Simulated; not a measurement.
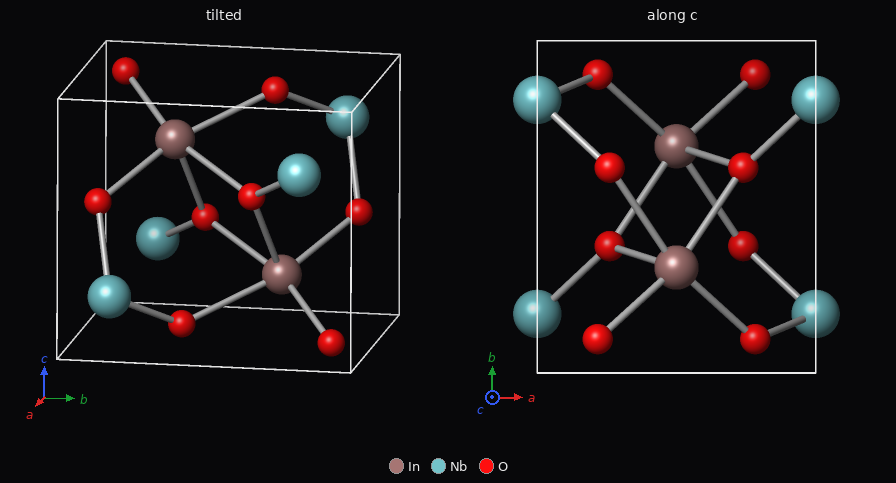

We look at a ball-and-stick model of the crystal slightly off an axis and along the c axis. The parallelepiped is the conventional unit cell.

Cell parameters: a = 4.854 Å, b = 5.794 Å, c = 5.164 Å, α = 90.00°, β = 91.13°, γ = 90.00°.

The bonds drawn are In–O up to 2.69 Å, Nb–O up to 2.44 Å (cut-off distances).

> Formula?

NbInO4. The cell holds 2 Nb, 2 In, 8 O, counting shared atoms by their share.

> Identify the space group.

P2/c (No. 13), with In on 2f, Nb on 2e, O on 4g and O on 4g.

> Describe the bonded network.

The bonds build a three-dimensional framework.

The picture shows a structure as deposited in the Crystallography Open Database, scaled to 101.2 % of the listed volume; the geometry isn't optimised. A calculation with the program used it as input.

Time and hardware: the run behind this (12 atoms in its input) took 2.7 min of wall time on one thread (processor not recorded). The program was a development build.
